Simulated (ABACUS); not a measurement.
# WSi2: 7 runs along one coordinate

System: WSi2 (I4/mmm, 3 atoms in the cell).
Method: Kohn-Sham DFT of a periodic cell, PBE, PseudoDojo NC SR 0.4.1 PBE standard, no spin polarisation (ABACUS 3.10.1).

The 7 runs differ only in the geometry, by an even scaling of the cell at fixed fractional positions. The structure derives from an entry of the Crystallography Open Database.

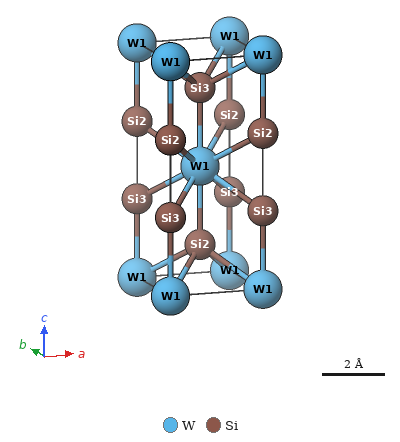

Figure 1. The structure of run 4 (ball-and-stick view of the cell 2 times as large as that of the calculation, set on its symmetry axes, seen slightly off an axis; atoms are numbered from 1 in the order of the input).

### Input file of run 4
```
INPUT_PARAMETERS
suffix              Si2W
calculation         scf
basis_type          pw
pseudo_dir          ./
symmetry            1
dft_functional      pbe
ecutwfc             74
pseudo_rcut         10
nspin               1
nbands              15
ks_solver           dav
smearing_method     fd
smearing_sigma      0.00367493
scf_thr             1e-08
scf_nmax            100
mixing_type         broyden
mixing_beta         0.7
cal_force           1
cal_stress          1
kpar                4
```

### File STRU of run 4
```
ATOMIC_SPECIES
W 183.8400 W.upf
Si 28.0850 Si.upf

LATTICE_CONSTANT
1.8897261246

LATTICE_VECTORS
-1.6069000000 1.6069000000 3.9149500000
1.6069000000 -1.6069000000 3.9149500000
1.6069000000 1.6069000000 -3.9149500000

ATOMIC_POSITIONS
Direct

W
0.0
1
0.0000000000 0.0000000000 0.0000000000 1 1 1

Si
0.0
2
0.6653000000 0.6653000000 0.0000000000 1 1 1
0.3347000000 0.3347000000 0.0000000000 1 1 1
```

### File KPT of run 4
```
K_POINTS
0
Gamma
12 12 12 0 0 0
```

Command:
```bash
OMP_NUM_THREADS=1 mpirun -np 4 abacus > log
```

Lattice vectors (Å) and fractional positions of run 4:
```
  -1.606900    1.606900    3.914950
   1.606900   -1.606900    3.914950
   1.606900    1.606900   -3.914950
W   0.000000  0.000000  0.000000
Si  0.665300  0.665300 -0.000000
Si  0.334700  0.334700  0.000000
```

Run 3 differs from it as follows:
```diff
--1.6069000000 1.6069000000 3.9149500000
-1.6069000000 -1.6069000000 3.9149500000
-1.6069000000 1.6069000000 -3.9149500000
+-1.5961151113 1.5961151113 3.8886743761
+1.5961151113 -1.5961151113 3.8886743761
+1.5961151113 1.5961151113 -3.8886743761
```

### Results, with one run withheld

| run | volume per atom (Å³) | free energy per atom, from the lowest run given (meV) | pressure (GPa) |
| --- | --- | --- | --- |
| 1 | 12.670 | 58.53 | 19.96 |
| 2 | 12.939 | 30.16 | 13.82 |
| 3 | 13.209 | ? | ? |
| 4 | 13.479 | 1.83 | 3.34 |
| 5 | 13.748 | 0.00 | −1.12 |
| 6 | 14.018 | 5.29 | −5.13 |
| 7 | 14.287 | 16.98 | −8.74 |

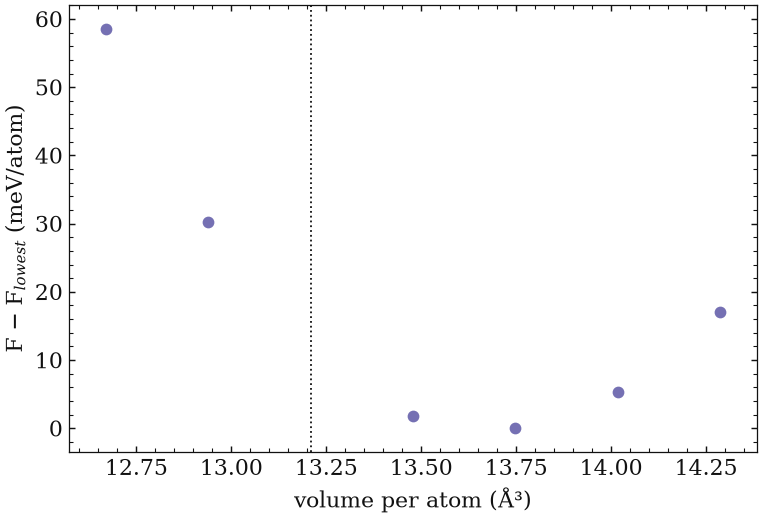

Figure 2. Free energy per atom of the runs given; the dotted line marks run 3.

Fit the runs given and predict run 3.

A cubic polynomial in V^(−2/3) (the Birch–Murnaghan form), fitted to the 6 runs given, misses them by at most 0.02 meV per atom. With x = V^(−2/3) − 0.17635 Å⁻², it reads F = 1.3397 + 2096.7 x + 6.9658e+05 x² + 8.7414e+05 x³ (meV per atom). At run 3 it gives 11.57 meV per atom, and the run itself gives 11.59. The slope of the fit gives a pressure −dF/dV of 8.32 GPa there, and the run prints 8.30 GPa. The fit has its minimum at 13.678 Å³ per atom, where V d²F/dV² gives 220 GPa. Cell shape and fractional positions are held, so this is the stiffness under even scaling; the relaxed bulk modulus wasn't computed.

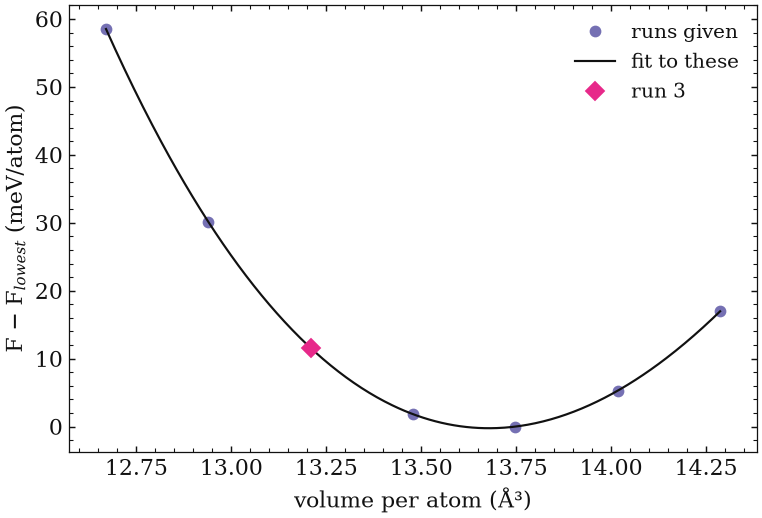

Figure 3. The fit and the withheld run.

### Some lines of the output (run 3)
```
[...]
                          Volume (Bohr^3) = 267.416
                             Volume (A^3) = 39.6268
 E_Fermi        1.2686701970         17.2611435619
 E_Fermi        1.2580664217         17.1168717971
 E_Fermi        1.2617258401         17.1666607389
 E_Fermi        1.2586111870         17.1242837097
 E_Fermi        1.2594863246         17.1361905671
 E_Fermi        1.2593580258         17.1344449724
 E_KS(sigma->0) -168.7026818309      -2295.3177407808
 E_Fermi        1.2593515890         17.1343573962
 final etot is -2295.3186725 eV
 EFERMI = 17.134357396 eV
 TOTAL-PRESSURE: 83.017867 KBAR
 !FINAL_ETOT_IS -2295.3186724853817395 eV
```

Notes: Spin–orbit coupling is left out, which matters for W.

Run times: 6 timed runs behind this (PBE equation of state; inputs of 3 atoms) took 27 to 30 s of wall time each (median 29 s), on 4 MPI ranks of Intel Xeon 6975P-C (Granite Rapids). The hosts were shared, so the times are rough.
